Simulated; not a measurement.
# WSe2: what the fields show

Input

```
crystal:
  lattice:
    - [3.278507061, 0.0, 0.0]
    - [-1.6392535305, 2.8392704013, 0.0]
    - [0.0, 0.0, 12.9692331309]
  atoms:
    - { symbol: W, position: [0.6666666667, 0.3333333333, 0.2501166466] }
    - { symbol: W, position: [0.3333333333, 0.6666666667, 0.7498833534] }
    - { symbol: Se, position: [0.3333333333, 0.6666666667, 0.3800234542] }
    - { symbol: Se, position: [0.6666666667, 0.3333333333, 0.8797929987] }
    - { symbol: Se, position: [0.3333333333, 0.6666666667, 0.1202070013] }
    - { symbol: Se, position: [0.6666666667, 0.3333333333, 0.6199765458] }
basis:
  ecutwfc: 420
kpoints:
  mp_grid: { grid: [12, 12, 2] }
hamiltonian:
  xc: pbe
  dispersion: d3bj
scf:
  occupations: { method: gaussian, width: 0.02 }
output:
  forces: true
  stress: true
  eigenvalues: true
  write_density: true
  write_potential: true
  elf: true
  volumetric_format: npy
relax:
  adjacent_minimum: "off"
  f_tol: 0.02
  max_steps: 70
  cell: { stress_tol: 0.1 }
```

Command:

```sh
dft run input.yaml --threads 2 --pin off --max-ram 5120MiB --backend cpu --events-out ev --progress --plain --runs-dir out
```

Below, planes, directions and counts refer to the conventional cell (a = 3.28 Å, b = 3.28 Å, c = 12.79 Å, α = 90.00°, β = 90.00°, γ = 120.00°).

The fields are those of the relaxed geometry.

Space group P6₃/mmc; a cell that goes back to a database of computed crystals (as listed there, or changed since), not necessarily the ambient phase.

These are results of DFT PBE+D3(BJ), scalar-relativistic, plane waves, PAW, not measurements.

In a PAW calculation such maps are meaningful between the atoms, not at the nuclei.

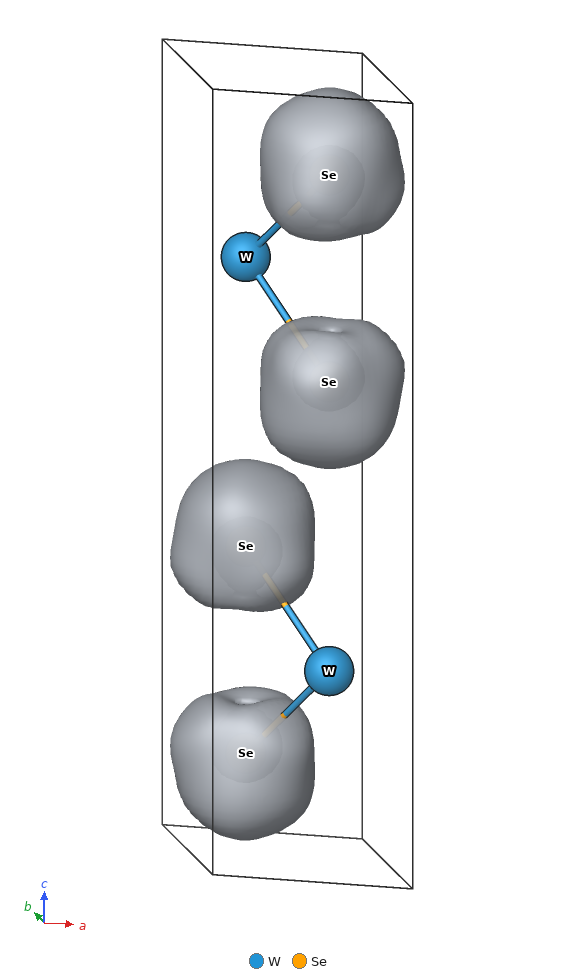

Figure 1. Isosurface of the electron localisation function at 0.65 (grey), seen slightly off an axis. Only the valence region is drawn (cores and ρ < 0.01 e/Å³ removed). Sticks mark near contacts.

Identify the bonds, lone pairs and shells in this picture.

Answer. The ELF exceeds this value in four regions wrapped around Se (the valence shell of each), counted in one cell of 6 atoms. Any copies at cell faces, edges or corners count once. Profiles from the grid: W–Se (2.53 Å): the ELF is about 0.55 at the midpoint.

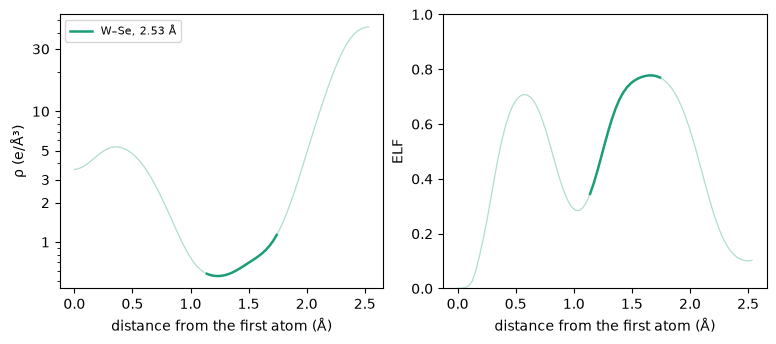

Figure 2. Valence charge density (pseudo) and electron localisation function along straight lines between neighbouring atoms. Thin, pale parts lie inside the atomic spheres.

What can be read from the curves?

Answer. W–Se (2.53 Å): ρ is about 0.55 e/Å³ halfway; the ELF is about 0.55 at the midpoint.

Does the calculation make it a metal, or give it a gap?

Answer. It is gapped, with a Kohn–Sham gap of 0.90 eV at the computed k-points (the band edges may lie off the mesh, which would make the gap smaller).

Cost: the PBE+D3(BJ) cell relaxation behind this (6 atoms in its input) needed 63 s on 2 threads of Arm Neoverse V1, with a peak memory of 0.55 GiB. The host was shared with other jobs. The program was a development build.
